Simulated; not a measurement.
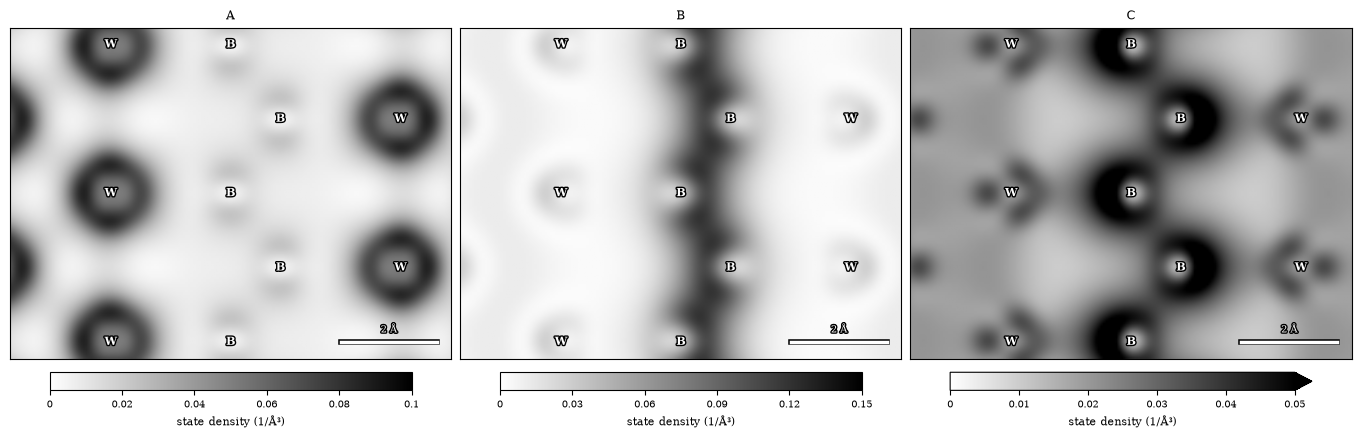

BW: densities of the states in three energy windows, on the (100) plane of the conventional cell.

Space group Cmcm; the calculation finds a residual pressure of about 4 GPa at this fixed cell. Spin-orbit coupling, left out here, splits and shifts the levels of such heavy elements, by tenths of an eV up to several eV. The cell comes from a database of computed structures, not from a measurement.

All numbers below come from DFT PBE, scalar-relativistic, plane waves, PAW.

In a PAW calculation such maps are meaningful between the atoms, not at the nuclei.

Match the panels to the energy ranges (zero at the Fermi level): −14.2 to −9.5 eV, −9.5 to −4.7 eV and −0.25 to +0.25 eV.

Panel A: −0.25 to +0.25 eV, the states at the Fermi level, mainly W 5d (85 %) and B 2p (15 %).
Panel B: −14.2 to −9.5 eV, the lower third of the occupied valence band, mainly B 2s (40 %), B 2p (25 %) and W 5d (20 %).
Panel C: −9.5 to −4.7 eV, the middle third of the occupied valence band, mainly W 5d (45 %) and B 2p (40 %).
The characters are Löwdin shares on a minimal set of atomic orbitals. At the bottom of an sp band the diffuse p orbitals of such a set take a share of s-like charge between the atoms, so the p share there is overstated.

Run times: of two timed runs behind this (inputs of 4 atoms), the shorter needed 23 s of wall time and the longer 1.7 min, on one thread of Arm Neoverse N1. Launch command: `dft run input.yaml --threads 1 --pin off --max-ram 2560MiB --backend cpu --events-out ev --progress --plain --runs-dir out`. The hosts were shared, so the times are rough. The program was a development build.
